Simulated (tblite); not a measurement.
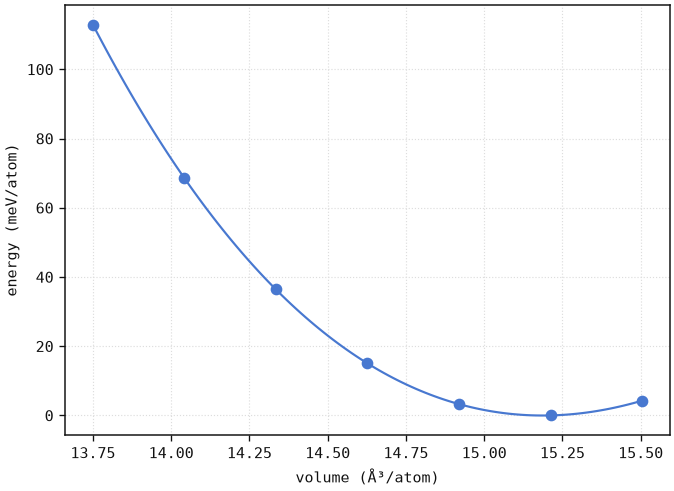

Plotted: energy against volume for Ir, space group P6_3/mmc (No. 194).

Cell as given: a = 2.751 Å, b = 2.751 Å, c = 4.462 Å, α = 90.00°, β = 90.00°, γ = 120.00°; 2 atoms.

Computed with tblite 0.8.0: tight-binding or semiempirical theory, no spin polarisation; energies at scaled volumes of the given cell, shape and fractions fixed, counted from the fit's minimum, third-order Birch-Murnaghan fit. Level: GFN1-xTB.

k mesh 1×1×1; occupations Fermi–Dirac; smearing width 0.05 eV; potentials the method's own minimal valence basis; program settings supercell 4,4,2.

Give the values behind the plot as a table.

| volume (Å³/atom) | energy (meV/atom) |
| --- | --- |
| 13.75 | 113 |
| 14.04 | 69 |
| 14.33 | 36 |
| 14.63 | 15 |
| 14.92 | 3 |
| 15.21 | 0 |
| 15.50 | 4 |

Limits of the calculation: gamma point supercell; the atomic fractions, and in a volume scan the shape, are frozen while scaling, which makes layered, chain and framework solids too stiff.

Timing: 8 timed runs behind this needed 3.2 to 23 s of wall time each (median 3.3 s), on one thread of Arm Neoverse V2. The hosts were shared with other jobs, which can slow a run.
